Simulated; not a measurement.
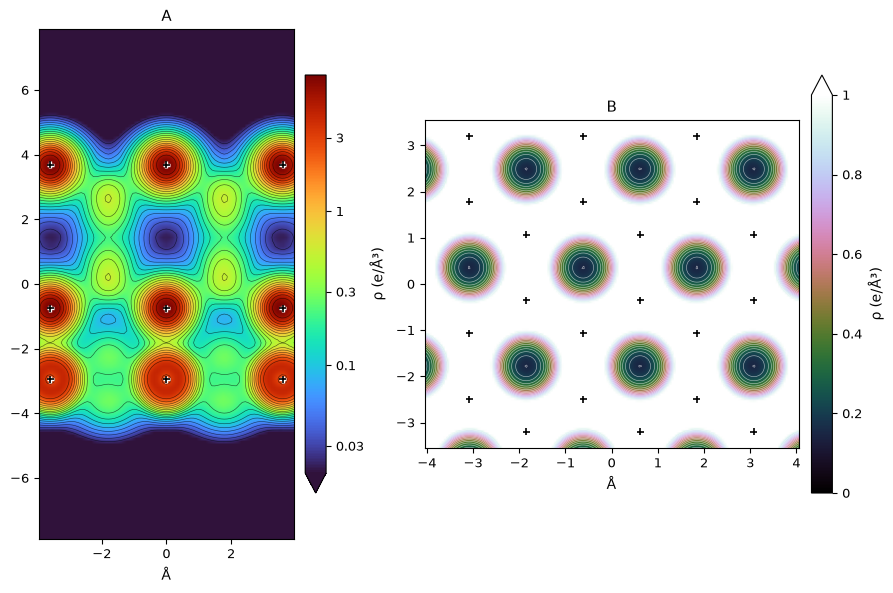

The valence pseudo-density of 2 systems, each on a plane through atoms (crosses mark nuclei in the plane).

Theory: DFT PBE+D3(BJ), scalar-relativistic, plane waves, PAW.

System 1: C, the (001) plane of the conventional cell. Space group R-3m.

```xyz
6
Lattice="2.4650 0.0000 0.0000 -1.2325 2.1348 0.0000 0.0000 0.0000 10.0457" Properties=species:S:1:pos:R:3 pbc="T T T"
C     0.0000    0.0000    1.6735
C     1.2325    0.7116    5.0220
C     0.0000    1.4232    8.3705
C     1.2325    0.7116    1.6751
C     0.0000    1.4232    5.0236
C     0.0000    0.0000    8.3721
```

System 2: ZrO2 (slab), the (100) plane of the calculation cell, a cut from vacuum to vacuum. Relaxed with some atoms or directions held in place (force components of up to 0.9 eV/Å remain).

```cif
data_structure
_symmetry_space_group_name_H-M 'P 1'
_symmetry_Int_Tables_number 1
_cell_length_a 7.1949
_cell_length_b 7.1949
_cell_length_c 23.3433
_cell_angle_alpha 90.000
_cell_angle_beta 90.000
_cell_angle_gamma 120.000
_cell_volume 1046.51
loop_
_atom_site_label
_atom_site_type_symbol
_atom_site_fract_x
_atom_site_fract_y
_atom_site_fract_z
_atom_site_occupancy
O1 O 0.50000 0.50000 0.34271 1
O2 O 0.50000 0.00000 0.34271 1
O3 O 0.00000 0.50000 0.34271 1
O4 O 0.00000 0.00000 0.34271 1
Zr1 Zr 0.33333 0.16667 0.37417 1
Zr2 Zr 0.33333 0.66667 0.37417 1
Zr3 Zr 0.83333 0.16667 0.37417 1
Zr4 Zr 0.83333 0.66667 0.37417 1
O5 O 0.66667 0.33333 0.40563 1
O6 O 0.66667 0.83333 0.40563 1
O7 O 0.16667 0.33333 0.40563 1
O8 O 0.16667 0.83333 0.40563 1
O9 O 0.83333 0.66667 0.46854 1
O10 O 0.83333 0.16667 0.46854 1
O11 O 0.33333 0.66667 0.46854 1
O12 O 0.33333 0.16667 0.46854 1
Zr5 Zr 0.66667 0.33333 0.49971 1
Zr6 Zr 0.66667 0.83333 0.49971 1
Zr7 Zr 0.16667 0.33333 0.49971 1
Zr8 Zr 0.16667 0.83333 0.49971 1
O13 O 0.00000 0.50000 0.53169 1
O14 O 0.00000 0.00000 0.53169 1
O15 O 0.50000 0.50000 0.53169 1
O16 O 0.50000 0.00000 0.53169 1
O17 O 0.16667 0.83333 0.59235 1
O18 O 0.16667 0.33333 0.59235 1
O19 O 0.66667 0.83333 0.59235 1
O20 O 0.66667 0.33333 0.59235 1
Zr9 Zr 0.00000 0.50000 0.62401 1
Zr10 Zr 0.00000 0.00000 0.62401 1
Zr11 Zr 0.50000 0.50000 0.62401 1
Zr12 Zr 0.50000 0.00000 0.62401 1
O21 O 0.33333 0.66667 0.65824 1
O22 O 0.33333 0.16667 0.65824 1
O23 O 0.83333 0.66667 0.65824 1
O24 O 0.83333 0.16667 0.65824 1
```

Which map belongs to which system?

Answer. Panel A is system 2, ZrO2: the plane holds Zr and O. Zr–O (2.20 Å): ρ at the midpoint is about 0.53 e/Å³. Panel B is system 1, C: the plane holds C. C–C (1.42 Å): the density is about 2 e/Å³ at the midpoint.

Wall-clock times: PBE+D3(BJ) cell relaxation (2 atoms), 23 s on one thread of Intel Xeon Platinum 8375C (Ice Lake); PBE+D3(BJ) relaxation (36 atoms), 24 s on 8 threads of Intel Xeon Platinum 8559C (Emerald Rapids). Launch command of the longer: `dft run input.yaml --threads 8 --pin off --max-ram 20480MiB --backend cpu --events-out ev --progress --plain --runs-dir out`. This isn't a like-for-like benchmark. The hosts were shared with other jobs. The program was a development build.
